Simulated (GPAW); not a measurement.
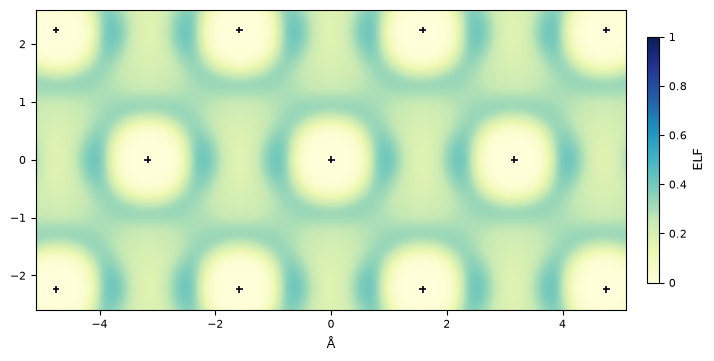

The ELF on a plane through atoms (crosses mark nuclei in the plane).

The calculation used GPAW 26.7.0, Kohn-Sham DFT of a periodic cell, PBE, GPAW PAW data sets (gpaw-data 1.2.1).

Candidates:
A. Pt, a = 3.17 Å, b = 3.17 Å, c = 3.17 Å, α = 90.00°, β = 90.00°, γ = 90.00°. Space group Im-3m; a cell that goes back to a database of computed crystals (as listed there, or changed since), not necessarily the ambient phase.
B. Au, a = 4.07 Å, b = 4.07 Å, c = 4.07 Å, α = 90.00°, β = 90.00°, γ = 90.00°. Space group Fm-3m; computed pressure about 13 GPa in this cell.
C. C, a = 2.52 Å, b = 2.52 Å, c = 4.12 Å, α = 90.00°, β = 90.00°, γ = 120.00°. Space group P6₃/mmc; computed pressure about 3 GPa in this cell.

Question: Which candidate gave the map?

Answer: Candidate A: Pt on the (011̄) plane of the conventional cell, which holds Pt. Pt–Pt (2.74 Å): the ELF is about 0.30 at the midpoint; no localised pair shows between them.

Cost: 3 timed runs behind this (PBE single point) took 9.9 to 44 s of wall time each, on one thread of Arm Neoverse V1 or Arm Neoverse V2. The hosts were shared with other jobs.
